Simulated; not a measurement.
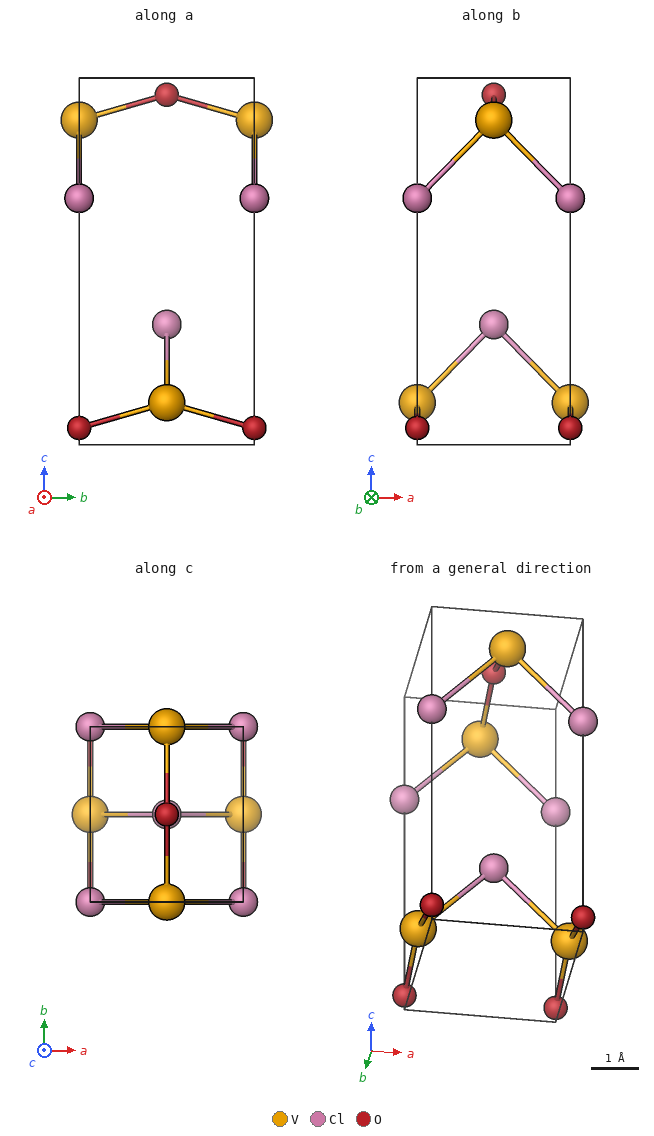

We look at a ball-and-stick model of the crystal along the a axis, along the b axis, along the c axis and from a general direction. The conventional unit cell is drawn as a box.

**Find the formula by counting the atoms in the cell.**

VClO. The cell holds 2 V, 2 Cl, 2 O, counting shared atoms by their share.

**What lattice type does the structure have?**

Primitive orthorhombic.

**Which space group does it belong to?**

Pmmn (No. 59), with V on 2b, Cl on 2a and O on 2a.

**Does the bonding give isolated units, chains, sheets or a framework?**

The bonds build VClO layers parallel to (001).

Note that this is a structure as deposited in the Crystallography Open Database, scaled to 100.3 % of the listed volume, and that it hasn't been relaxed. It was the input of a calculation with the program.

At this level of theory the cell isn't at rest (compressed, at 8 GPa and force components up to 0.7 eV/Å), so its distances can differ from those at equilibrium, the more so the softer the solid.

Time and hardware: the run behind this (12 atoms in its input) needed 57 s on 2 threads (processor not recorded). The program was a development build.
